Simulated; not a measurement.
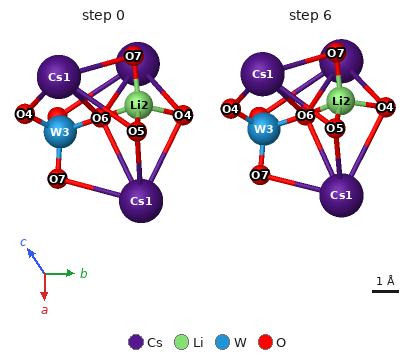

The structure of a crystal of CsLiWO4 (built on the database type) (coarse preliminary run) before (left) and after (right) a relaxation, at one scale.

Style: ball-and-stick. Shown: the atoms within 4.2 Å of the atom that moves most (axes of the cell of the calculation), from a free direction.

Case: structure listed in a database for this formula (I-4, No. 82).

Theory: DFT PBE, scalar-relativistic, plane waves, PAW. Set-up: plane-wave cutoff 420 eV; k-point mesh 4 × 4 × 4; occupations gaussian; smearing width 0.1 eV; no spin polarisation; cell and atoms relaxed; force threshold 0.04 eV/Å; at most 70 steps.

Describe what moved and what it gained.

The largest moves relative to the cell, 0.13 Å, are those of O4, O5, O6 and O7. O6 goes roughly along [−1 0 −2]. Li and W and Cs stay in place. The volume changes by −4.3 %, with a = b = c 6.117 → 5.984 Å (−2.2 %), α 121.3° → 119.9°, β 121.3° → 119.9°, γ 87.8° → 90.1°. Among the contacts that change: Cs1–O4 3.683 → 3.515 Å, Cs1–O4 (another image) 3.726 → 3.839 Å, Cs1–O4 (another image) 3.325 → 3.245 Å, W3–O4 1.815 → 1.791 Å. Bond angles that change, for instance: Li2–O7–W3 165.4° → 158.2°, O4–Li2–O5 106.1° → 112.3°, Cs1–O7–Li2 74.8° → 70.1°. The space group stays I-4 (No. 82). After 5 accepted moves (6 points after the start) the energy has fallen by 11.4 meV per atom. The largest force component goes from 0.9 to 0.0015 eV/Å. The pressure goes from −2.97 to −0.11 GPa. At 1 point the geometry stayed and the basis and grid were re-selected for the new cell (energy shift of 1.3 meV per atom at most each time). The run took 48 s on 1 thread of Arm Neoverse V1 (shared host), peak memory 0.42 GiB.
